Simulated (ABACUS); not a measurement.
## Run report: Au, band-structure run

- system: Au (Fm-3m, 1 atom in the cell)
- method: Kohn-Sham DFT of a periodic cell, RPBE, SPMS ONCV 1.0 PBE, no spin polarisation (ABACUS 3.10.1)

The structure derives from an entry of the Crystallography Open Database. It belongs to a series of runs on one base structure; here: bands on the converged density.

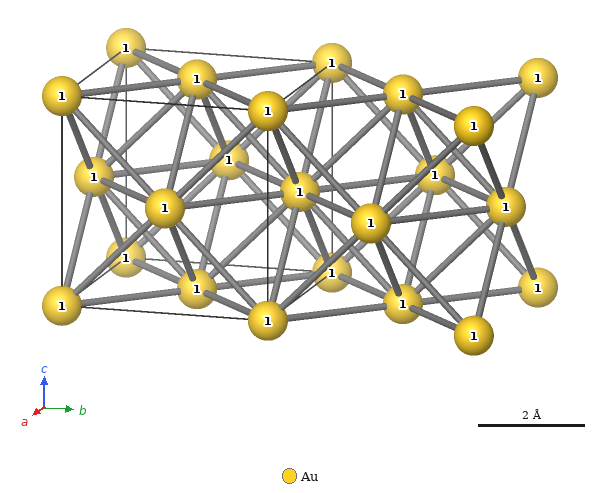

**Figure 1.** The structure (ball-and-stick view of the cell 4 times as large as that of the calculation, set on its symmetry axes, repeated 1 × 2 × 1, seen slightly off an axis; atoms are numbered from 1 in the order of the input). Near neighbours in the crystal (not all of them lie inside the picture): Au has 12 Au at 2.88 Å.

### Results in brief

| quantity | value |
| --- | --- |
| outcome | converged |
| space group (tolerance 0.01 Å) | Fm-3m (225) |
| electrons treated | 19 |
| Fermi energy of the self-consistent step | 21.751 eV |
| hardware | 4 threads of Intel Xeon (Sapphire Rapids), 16 GiB of memory available, shared host |
| wall time | 2.3 s (CPU time 8.5 s) |
| peak memory | 0.36 GiB |

### Remarks

Spin–orbit coupling is left out, which matters for Au.

### Input file
```
INPUT_PARAMETERS
suffix              Au
calculation         nscf
basis_type          pw
pseudo_dir          ./
symmetry            -1
dft_functional      GGA_X_RPBE+GGA_C_PBE
ecutwfc             76.0
pseudo_rcut         10
nspin               1
nbands              20
ks_solver           dav
smearing_method     fd
smearing_sigma      0.00367493
scf_thr             1e-08
scf_nmax            100
mixing_type         broyden
mixing_beta         0.7
init_chg            file
pw_diag_thr         1e-07
out_band            1
kpar                4
```

### File STRU
```
ATOMIC_SPECIES
Au 196.9666 79_Au_19_2.4_2.5_pbe_n_v1.0.upf

LATTICE_CONSTANT
1.8897261246

LATTICE_VECTORS
0.0000000000 2.0350000000 2.0350000000
2.0350000000 0.0000000000 2.0350000000
2.0350000000 2.0350000000 0.0000000000

ATOMIC_POSITIONS
Direct

Au
0.0
1
0.0000000000 0.0000000000 0.0000000000 1 1 1
```

### File KPT
```
K_POINTS
12
Line
0.00000000 0.00000000 0.00000000 10 // G
0.50000000 0.00000000 0.50000000 10 // X
0.50000000 0.25000000 0.75000000 10 // W
0.37500000 0.37500000 0.75000000 10 // K
0.00000000 0.00000000 0.00000000 10 // G
0.50000000 0.50000000 0.50000000 10 // L
0.62500000 0.25000000 0.62500000 10 // U
0.50000000 0.25000000 0.75000000 10 // W
0.50000000 0.50000000 0.50000000 10 // L
0.37500000 0.37500000 0.75000000 1 // K
0.62500000 0.25000000 0.62500000 10 // U
0.50000000 0.00000000 0.50000000 1 // X
```

Launch command:
```bash
OMP_NUM_THREADS=1 mpirun -np 4 abacus > log
```

### Log
```
ABACUS v3.10.1

               Atomic-orbital Based Ab-initio Computation at UStc

 ------------------------------------------------------------------------------------

 READING GENERAL INFORMATION
                           global_out_dir = OUT.Au/
                           global_in_card = INPUT
                               pseudo_dir = ./
                              orbital_dir =
                                    DSIZE = 4
                                    GSIZE = 1

 READING UNITCELL INFORMATION
                                    ntype = 1
                  lattice constant (Bohr) = 1.88973
              lattice constant (Angstrom) = 1

 READING ATOM TYPE 1
                               atom label = Au
                      L=0, number of zeta = 1
                      L=1, number of zeta = 1
                      L=2, number of zeta = 1
             number of atom for this type = 1

                        TOTAL ATOM NUMBER = 1
DIRECT COORDINATES
    atom                   x                   y                   z     mag                  vx                  vy                  vz
taud_Au1            0.0000000000        0.0000000000        0.0000000000  0.0000        0.0000000000        0.0000000000        0.0000000000

                          Volume (Bohr^3) = 113.742
                             Volume (A^3) = 16.8548

 Lattice vectors: (Cartesian coordinate: in unit of a_0)
                   +0              +2.035              +2.035
               +2.035                  +0              +2.035
               +2.035              +2.035                  +0
 Reciprocal vectors: (Cartesian coordinate: in unit of 2 pi/a_0)
              -0.2457             +0.2457             +0.2457
              +0.2457             -0.2457             +0.2457
              +0.2457             +0.2457             -0.2457
 The esolver type has been set to : ksdft_pw

                PAO radial cut off (Bohr) = 10

 Read in pseudopotential file is 79_Au_19_2.4_2.5_pbe_n_v1.0.upf
                     pseudopotential type = NC
          exchange-correlation functional = PBE
                 nonlocal core correction = 1
                        valence electrons = 19
                                     lmax = 3
                           number of zeta = 4
                     number of projectors = 7
                           L of projector = 0
                           L of projector = 0
                           L of projector = 1
                           L of projector = 1
                           L of projector = 2
                           L of projector = 2
                           L of projector = 3
 XC functional updated to : GGA_X_RPBE+GGA_C_PBE
          exchange-correlation functional = GGA_X_RPBE+GGA_C_PBE
     initial pseudo atomic orbital number = 10

 SETUP THE ELECTRONS NUMBER
            electron number of element Au = 19
      total electron number of element Au = 19
            AUTOSET number of electrons:  = 19
                           occupied bands = 10
                                   NBANDS = 20
                                   NLOCAL = 9

%%%%%%%%%%%%%%%%%%%%%%%%%%%%%%%%%%%%%%%%%%%%%%%%%%%%%%%%%%%%%%%%%%%%%%%%%%%%%%%%%%%%%%%%%%%%%%%%%%%%%%%%%%
 Warning: the number of valence electrons in pseudopotential > 11 for Au: [Xe] 4f14 5d10 6s1
 Pseudopotentials with additional electrons can yield (more) accurate outcomes, but may be less efficient.
 If you're confident that your chosen pseudopotential is appropriate, you can safely ignore this warning.
%%%%%%%%%%%%%%%%%%%%%%%%%%%%%%%%%%%%%%%%%%%%%%%%%%%%%%%%%%%%%%%%%%%%%%%%%%%%%%%%%%%%%%%%%%%%%%%%%%%%%%%%%%

 SETUP THE PLANE WAVE BASIS
 energy cutoff for charge/potential (unit:Ry) = 304
            fft grid for charge/potential = [ 32, 32, 32 ]
                        fft grid division = [ 1, 1, 1 ]
        big fft grid for charge/potential = [ 32, 32, 32 ]
                                     nbxx = 32768
                                     nrxx = 32768

 SETUP PLANE WAVES FOR CHARGE/POTENTIAL
                    number of plane waves = 10081
                         number of sticks = 613

 PARALLEL PW FOR CHARGE/POTENTIAL
     PROC   COLUMNS(POT)             PW
        1            613          10081
 --------------- sum -------------------
        1            613          10081
                            number of |g| = 153
                                  max |g| = 27.2866
                                  min |g| = 0

----------- Double Check Mixing Parameters Begin ------------
mixing_type: broyden
mixing_beta: 0.7
mixing_gg0: 1
mixing_gg0_min: 0.1
mixing_ndim: 8
----------- Double Check Mixing Parameters End ------------

 SETUP K-POINTS
                                    nspin = 1
                                   nkstot = 102
K-POINTS DIRECT COORDINATES
 KPOINTS    DIRECT_X    DIRECT_Y    DIRECT_Z  WEIGHT
       1  0.00000000  0.00000000  0.00000000  1.0000
       2  0.05000000  0.00000000  0.05000000  1.0000
       3  0.10000000  0.00000000  0.10000000  1.0000
       4  0.15000000  0.00000000  0.15000000  1.0000
       5  0.20000000  0.00000000  0.20000000  1.0000
       6  0.25000000  0.00000000  0.25000000  1.0000
       7  0.30000000  0.00000000  0.30000000  1.0000
       8  0.35000000  0.00000000  0.35000000  1.0000
       9  0.40000000  0.00000000  0.40000000  1.0000
      10  0.45000000  0.00000000  0.45000000  1.0000
      11  0.50000000  0.00000000  0.50000000  1.0000
      12  0.50000000  0.02500000  0.52500000  1.0000
      13  0.50000000  0.05000000  0.55000000  1.0000
      14  0.50000000  0.07500000  0.57500000  1.0000
      15  0.50000000  0.10000000  0.60000000  1.0000
      16  0.50000000  0.12500000  0.62500000  1.0000
      17  0.50000000  0.15000000  0.65000000  1.0000
      18  0.50000000  0.17500000  0.67500000  1.0000
      19  0.50000000  0.20000000  0.70000000  1.0000
      20  0.50000000  0.22500000  0.72500000  1.0000
      21  0.50000000  0.25000000  0.75000000  1.0000
      22  0.48750000  0.26250000  0.75000000  1.0000
      23  0.47500000  0.27500000  0.75000000  1.0000
      24  0.46250000  0.28750000  0.75000000  1.0000
      25  0.45000000  0.30000000  0.75000000  1.0000
      26  0.43750000  0.31250000  0.75000000  1.0000
      27  0.42500000  0.32500000  0.75000000  1.0000
      28  0.41250000  0.33750000  0.75000000  1.0000
      29  0.40000000  0.35000000  0.75000000  1.0000
      30  0.38750000  0.36250000  0.75000000  1.0000
[... 72 further k points ...]

           k-point number in this process = 26
       minimum distributed K point number = 25

[... K-POINTS CARTESIAN COORDINATES: 26 rows ...]

[... K-POINTS DIRECT COORDINATES: 26 rows ...]

 SETUP PLANE WAVES FOR WAVE FUNCTIONS
     energy cutoff for wavefunc (unit:Ry) = 76
              fft grid for wave functions = [ 32, 32, 32 ]
                    number of plane waves = 1687
                         number of sticks = 187

 PARALLEL PW FOR WAVE FUNCTIONS
     PROC   COLUMNS(POT)             PW
        1            187           1687
 --------------- sum -------------------
        1            187           1687

 SETUP NONLOCAL PSEUDOPOTENTIALS IN PLANE WAVE BASIS
 Au non-local projectors:
 projector 1 L=0
 projector 2 L=0
 projector 3 L=1
 projector 4 L=1
 projector 5 L=2
 projector 6 L=2
 projector 7 L=3
      TOTAL NUMBER OF NONLOCAL PROJECTORS = 25

 Init Non-Local PseudoPotential table :
 Init Non-Local-Pseudopotential done.

                                     npwx = 1295

 Make real space PAO into reciprocal space.
       max mesh points in Pseudopotential = 1001
     dq(describe PAO in reciprocal space) = 0.01
                                    max q = 1050

 number of pseudo atomic orbitals for Au is 4
WARNING: norm of atomic wavefunction # 4 of atomic type Au is 0.999951, renormalized

 -------------------------------------------
 NONSELF-CONSISTENT
 -------------------------------------------
                                 init_chg = file
 try to read charge from file
 Read in the charge density: OUT.Au//Au-CHARGE-DENSITY.restart

 PW ALGORITHM --------------- ION=   1  ELEC=   1--------------------------------
 k(1/102) Iter steps (avg)=10 threshold=1e-07
 k(2/102) Iter steps (avg)=10 threshold=1e-07
 k(3/102) Iter steps (avg)=11 threshold=1e-07
 k(4/102) Iter steps (avg)=15 threshold=1e-07
 k(5/102) Iter steps (avg)=12 threshold=1e-07
 k(6/102) Iter steps (avg)=10 threshold=1e-07
 k(7/102) Iter steps (avg)=10 threshold=1e-07
 k(8/102) Iter steps (avg)=10 threshold=1e-07
 k(9/102) Iter steps (avg)=13 threshold=1e-07
 k(10/102) Iter steps (avg)=16 threshold=1e-07
 k(11/102) Iter steps (avg)=18 threshold=1e-07
 k(12/102) Iter steps (avg)=14 threshold=1e-07
 k(13/102) Iter steps (avg)=14 threshold=1e-07
 k(14/102) Iter steps (avg)=15 threshold=1e-07
 k(15/102) Iter steps (avg)=13 threshold=1e-07
 k(16/102) Iter steps (avg)=13 threshold=1e-07
 k(17/102) Iter steps (avg)=14 threshold=1e-07
 k(18/102) Iter steps (avg)=14 threshold=1e-07
 k(19/102) Iter steps (avg)=10 threshold=1e-07
 k(20/102) Iter steps (avg)=13 threshold=1e-07
 k(21/102) Iter steps (avg)=12 threshold=1e-07
 k(22/102) Iter steps (avg)=12 threshold=1e-07
 k(23/102) Iter steps (avg)=10 threshold=1e-07
 k(24/102) Iter steps (avg)=13 threshold=1e-07
 k(25/102) Iter steps (avg)=10 threshold=1e-07
 k(26/102) Iter steps (avg)=17 threshold=1e-07
[... levels at 26 k points of this process ...]

 Density error is 0.00000000000
                          Error Threshold = 1.00000000000e-07
----------------------------------------------------------
     Energy           Rydberg                 eV
----------------------------------------------------------
 E_KohnSham     -286.9266353737      -3903.8371490510
 E_KS(sigma->0) -286.9265440602      -3903.8359066674
 E_Harris       -286.9266353737      -3903.8371490510
 E_band         -13.6270378942       -185.4053622229
 E_one_elec     -72.0800141138       -980.6989038679
 E_Hartree      47.3407628965        644.1041230593
 E_xc           -46.9882252521       -639.3076023362
 E_Ewald        -215.1989762774      -2927.9322811390
 E_entropy(-TS) -0.0001826269        -0.0024847671
 E_descf        0.0000000000         0.0000000000
 E_exx          0.0000000000         0.0000000000
 E_Fermi        1.7443362185         23.7329117992
----------------------------------------------------------

 charge density convergence is achieved
 final etot is -3903.8371491 eV
 EFERMI = 23.732911799 eV

 STATE ENERGY(eV) AND OCCUPATIONS    NSPIN == 1
 1/26 kpoint (Cartesian) = 0.0000 0.0000 0.0000 (1243 pws)
       1       -83.8238      0.0196078
       2       -35.1475      0.0196078
       3       -35.1475      0.0196078
       4       -35.1475      0.0196078
       5        11.7713      0.0196078
       6        16.9926      0.0196078
       7        16.9926      0.0196078
       8        16.9926      0.0196078
       9        18.5350      0.0196078
      10        18.5350      0.0196078
      11        36.2000        0.00000
      12        40.2956        0.00000
      13        40.2956        0.00000
      14        40.2956        0.00000
      15        45.3532        0.00000
      16        49.8370        0.00000
      17        49.8370        0.00000
      18        49.8370        0.00000
      19        51.6894        0.00000
      20        51.6894        0.00000

 2/26 kpoint (Cartesian) = 0.0000 0.024570 0.0000 (1251 pws)
       1       -83.8234      0.0196078
       2       -35.1530      0.0196078
       3       -35.1497      0.0196078
       4       -35.1497      0.0196078
       5        11.8897      0.0196078
       6        16.9302      0.0196078
       7        17.0459      0.0196078
       8        17.0459      0.0196078
       9        18.4683      0.0196078
      10        18.5613      0.0196078
      11        36.3468        0.00000
      12        39.8828        0.00000
      13        40.2385        0.00000
      14        40.2385        0.00000
      15        46.1307        0.00000
      16        48.6769        0.00000
      17        48.6769        0.00000
      18        49.9218        0.00000
      19        50.4915        0.00000
      20        52.9925        0.00000

 3/26 kpoint (Cartesian) = 0.0000 0.049140 0.0000 (1287 pws)
       1       -83.8222      0.0196078
       2       -35.1688      0.0196078
       3       -35.1559      0.0196078
       4       -35.1559      0.0196078
       5        12.2385      0.0196078
       6        16.7532      0.0196078
       7        17.2043      0.0196078
       8        17.2043      0.0196078
       9        18.2816      0.0196078
      10        18.6383      0.0196078
      11        36.7691        0.00000
      12        39.1150        0.00000
      13        39.9714        0.00000
      14        39.9714        0.00000
      15        47.3065        0.00000
      16        47.3065        0.00000
      17        47.5254        0.00000
      18        48.4004        0.00000
      19        50.1809        0.00000
      20        54.8711        0.00000

 4/26 kpoint (Cartesian) = 0.0000 0.073710 0.0000 (1295 pws)
       1       -83.8204      0.0196078
       2       -35.1933      0.0196078
       3       -35.1657      0.0196078
       4       -35.1657      0.0196078
       5        12.7945      0.0196078
       6        16.4890      0.0196078
       7        17.4635      0.0196078
       8        17.4635      0.0196078
       9        18.0178      0.0196078
      10        18.7602      0.0196078
      11        37.4160        0.00000
      12        38.4597        0.00000
      13        39.2786        0.00000
      14        39.2786        0.00000
      15        44.8802        0.00000
      16        46.6037        0.00000
      17        46.6037        0.00000
      18        50.5273        0.00000
      19        50.6276        0.00000
      20        55.8760        0.00000

 5/26 kpoint (Cartesian) = 0.0000 0.098280 0.0000 (1295 pws)
       1       -83.8181      0.0196078
       2       -35.2240      0.0196078
       3       -35.1780      0.0196078
       4       -35.1780      0.0196078
       5        13.5009      0.0196078
       6        16.1736      0.0196078
       7        17.7637      0.0196078
       8        17.8147      0.0196078
       9        17.8147      0.0196078
      10        18.9171      0.0196078
      11        38.0413        0.00000
      12        38.1038        0.00000
      13        38.1038        0.00000
      14        38.2121        0.00000
      15        41.8947        0.00000
      16        46.7369        0.00000
      17        46.7369        0.00000
      18        51.2832        0.00000
      19        53.2217        0.00000
      20        54.3313        0.00000

 6/26 kpoint (Cartesian) = 0.0000 0.12285 0.0000 (1283 pws)
       1       -83.8155      0.0196078
       2       -35.2576      0.0196078
       3       -35.1916      0.0196078
       4       -35.1916      0.0196078
       5        14.2200      0.0196078
       6        15.8440      0.0196078
       7        17.6908      0.0196078
       8        18.2426      0.0196078
       9        18.2426      0.0196078
      10        19.0957      0.0196078
      11        36.6601        0.00000
      12        36.6601        0.00000
      13        37.7188        0.00000
      14        39.0680        0.00000
      15        39.1172        0.00000
      16        47.5505        0.00000
      17        47.5505        0.00000
      18        52.1725        0.00000
      19        52.8768        0.00000
      20        55.7218        0.00000

[... levels at 20 further k points ...]

 --------------------------------------------
 !FINAL_ETOT_IS -3903.837149050962 eV
 --------------------------------------------

 Output bands in file: OUT.Au/BANDS_1.dat
```

### Standard output
```
ABACUS v3.10.1

               Atomic-orbital Based Ab-initio Computation at UStc

 dft_functional readin is: GGA_X_RPBE+GGA_C_PBE
 dft_functional in pseudopot file is: PBE
 Please make sure this is what you need

%%%%%%%%%%%%%%%%%%%%%%%%%%%%%%%%%%%%%%%%%%%%%%%%%%%%%%%%%%%%%%%%%%%%%%%%%%%%%%%%%%%%%%%%%%%%%%%%%%%%%%%%%
 Warning: the number of valence electrons in pseudopotential > 11 for Au: [Xe] 4f14 5d10 6s1
 Pseudopotentials with additional electrons can yield (more) accurate outcomes, but may be less efficient.
 If you're confident that your chosen pseudopotential is appropriate, you can safely ignore this warning.
%%%%%%%%%%%%%%%%%%%%%%%%%%%%%%%%%%%%%%%%%%%%%%%%%%%%%%%%%%%%%%%%%%%%%%%%%%%%%%%%%%%%%%%%%%%%%%%%%%%%%%%%%

 UNIFORM GRID DIM        : 32 * 32 * 32
 UNIFORM GRID DIM(BIG)   : 32 * 32 * 32
func,idGGA_X_RPBE 117
func,idGGA_C_PBE 130
 ---------------------------------------------------------
 ---------------------------------------------------------
 SPIN    KPOINTS         PROCESSORS  THREADS
 1       102             4           4
 ---------------------------------------------------------
 Use plane wave basis
 ---------------------------------------------------------
 ELEMENT NATOM       XC
 Au      1
 ---------------------------------------------------------
 Initial plane wave basis and FFT box
 ---------------------------------------------------------
 -------------------------------------------
 NONSELF-CONSISTENT :
 -------------------------------------------
 START CHARGE      : file
 ITER       ETOT/eV          EDIFF/eV         DRHO     TIME/s
 DA1     -3.90383715e+03   0.00000000e+00   0.0000e+00   1.84
```
